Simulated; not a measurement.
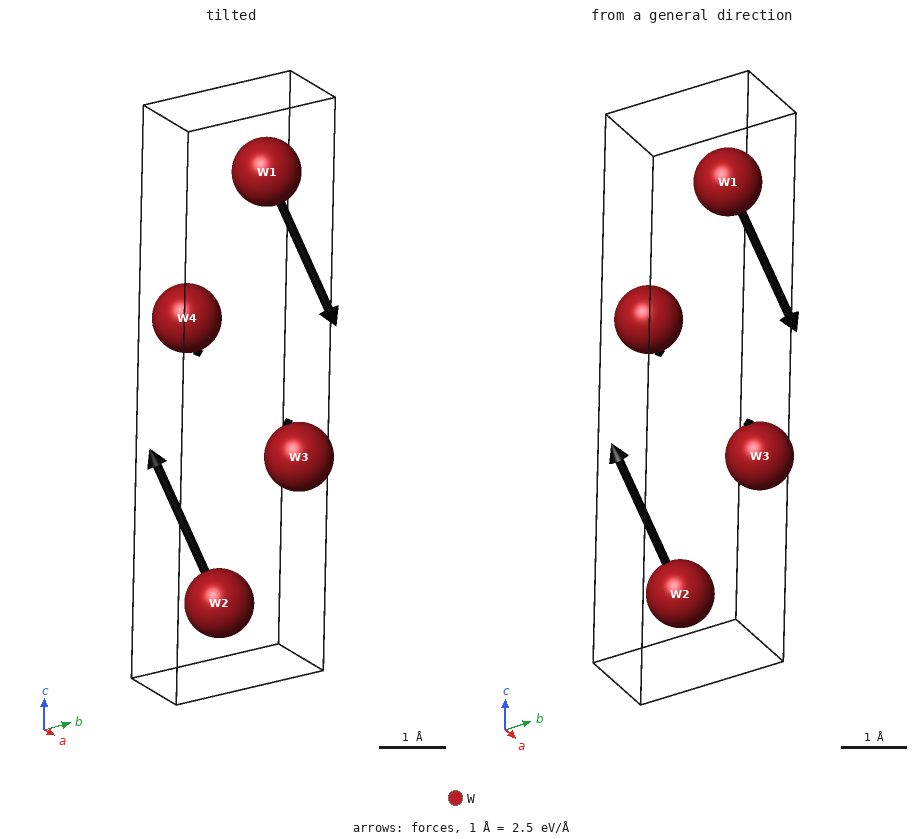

We look at a spheres-only model of the crystal slightly off an axis and from a general direction. Atoms at the boundary of the simulation cell (the box) are drawn once for each face, edge or corner they touch. The arrows are the computed forces on the atoms.

System: W. The numbers come from DFT PBEsol, scalar-relativistic, plane waves, PAW, using plane waves up to 420 eV, k-grid 23×23×7, Gaussian smearing of 0.15 eV, no spin polarisation.

Q: Do the forces show a relaxed structure?

A: No. The atoms still feel forces of up to about 5.3 eV/Å, far above a usual threshold of 0.01 to 0.03 eV/Å.

Q: Where is the maximum force, and how large is it?

A: W1 and W2, about 5.3 eV/Å.

It goes back to a measured structure from the Crystallography Open Database. The cell was then strained or its atoms displaced on purpose. It was run through an electronic-structure code as a DFT input.

The PBEsol single point behind this (4 atoms in its input) needed 45 s on 2 threads of Arm Neoverse V1, with a peak memory of 1.5 GiB. The host was shared, and the program was a development build.
